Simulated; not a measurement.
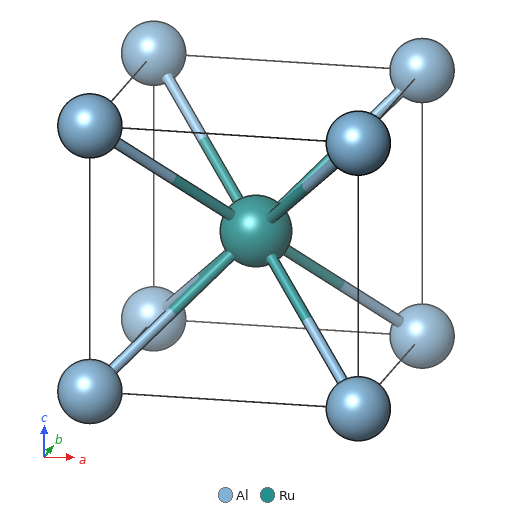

System: AlRu, space group Pm-3m (No. 221). The picture shows the cell.

Structure:
```xyz
2
Lattice="2.9764 0.0000 0.0000 0.0000 2.9764 0.0000 0.0000 0.0000 2.9764" Properties=species:S:1:pos:R:3 pbc="T T T"
Al    0.0000    0.0000    0.0000
Ru    1.4882    1.4882    1.4882
```

Computed with an electronic-structure code: one atom of a crystal moved over a plane, all else fixed, by plane-wave density functional theory with PAW datasets, free energies less that of the undisturbed cell. Level: PBEsol, no spin polarisation.

```csv
setting,value
wave cutoff,420 eV
k mesh,20×20×20
occupations,Gaussian
smearing width,0.15 eV
k shift,"(0, 0, 0) (mesh steps)"
start,relaxed
moved atom,1
direction 1,"(0.7071, 0.7071, 0) (Cartesian unit vector)"
direction 2,"(0, 0, 1) (Cartesian unit vector)"
```

Describe the result: the map of the energy change over displacement d2 and displacement d1. The grid: displacement d2 −0.45, −0.225, 0, 0.225, 0.45 Å; displacement d1 −0.45, −0.225, 0, 0.225, 0.45 Å.

At the origin the energy is lower than all eight neighbouring grid points, so a minimum lies at or close to the given structure. The energy change is least, 0.00 eV/cell, at displacement d2 of 0 Å and displacement d1 of 0 Å, and largest, 2.36 eV/cell, at displacement d2 of −0.45 Å and displacement d1 of −0.45 Å (and at equivalent points).

Energy change (eV/cell); rows displacement d1 (Å), columns displacement d2 (Å):
|  | −0.45 | −0.225 | 0 | 0.225 | 0.45 |
| --- | --- | --- | --- | --- | --- |
| −0.45 | 2.36 | 1.29 | 0.93 | 1.29 | 2.36 |
| −0.225 | 1.14 | 0.45 | 0.21 | 0.45 | 1.14 |
| 0 | 0.79 | 0.20 | 0.00 | 0.20 | 0.79 |
| 0.225 | 1.14 | 0.45 | 0.21 | 0.45 | 1.14 |
| 0.45 | 2.36 | 1.29 | 0.93 | 1.29 | 2.36 |

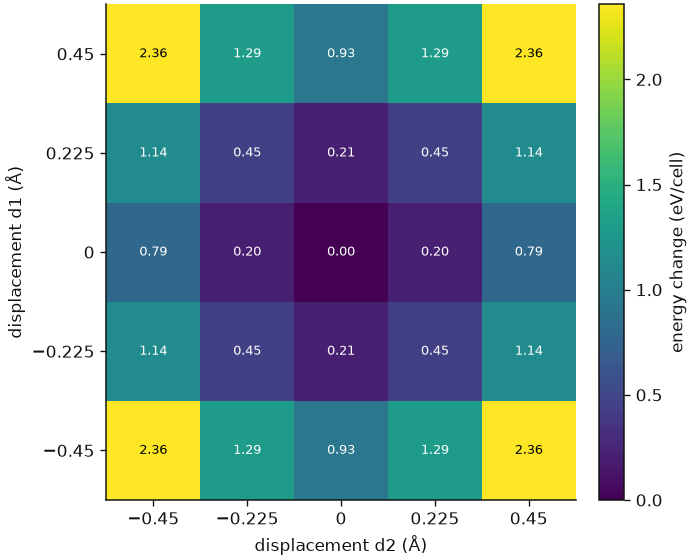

Cost: 9 of the runs behind this (PBEsol single point; inputs of 2 atoms) needed 2 to 39 s of wall time each (median 17 s), on 1 to 2 threads of AMD EPYC 9R45 (Zen 5) or Intel Xeon Platinum 8259CL (Skylake/Cascade Lake). Launch command of the longest: `dft run input.yaml --threads 2 --pin off --max-ram 5120MiB --backend cpu --events-out ev --progress --plain --runs-dir out`. The hosts were shared, so the times are rough. The program was a development build.
